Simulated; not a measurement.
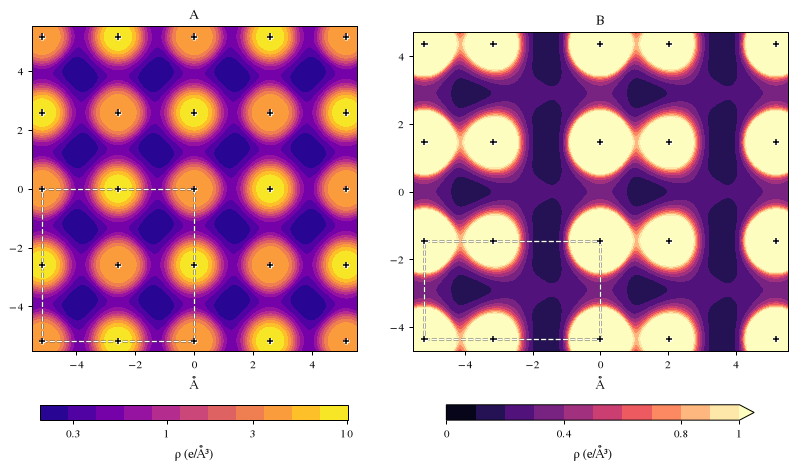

The valence electron density of 2 systems, each on a plane through atoms (crosses mark nuclei in the plane).

Method: DFT r2SCAN, scalar-relativistic, plane waves, PAW.

System 1: TaRu, the (010) plane of the conventional cell. Space group Fm-3m; started from the rock salt_225 prototype, which need not be the ambient phase; computed without spin polarisation.

```
CELL_PARAMETERS angstrom
5.16917 0.00000 0.00000
0.00000 5.16917 0.00000
0.00000 0.00000 5.16917
ATOMIC_POSITIONS crystal
Ta 0.00000 0.00000 0.00000
Ta 0.50000 0.50000 0.00000
Ta 0.50000 0.00000 0.50000
Ta 0.00000 0.50000 0.50000
Ru 0.50000 0.00000 0.00000
Ru 0.00000 0.50000 0.00000
Ru 0.00000 0.00000 0.50000
Ru 0.50000 0.50000 0.50000
```

System 2: TaN, the (100) plane of the conventional cell. Space group P-62m.

**Which map belongs to which system?**

Panel A is system 1, TaRu: the plane holds Ta and Ru. Ta–Ru (2.58 Å): ρ at the midpoint is about 0.48 e/Å³. Panel B is system 2, TaN: the plane holds Ta and N. Ta–N (2.04 Å): ρ at the midpoint is about 0.87 e/Å³.

Wall times: r2SCAN cell relaxation (2 atoms), 70 s; r2SCAN single point (6 atoms), 96 s. They ran on one thread of Arm Neoverse V2. Each time covers all that its run computed. The hosts were shared, and the program was a development build.
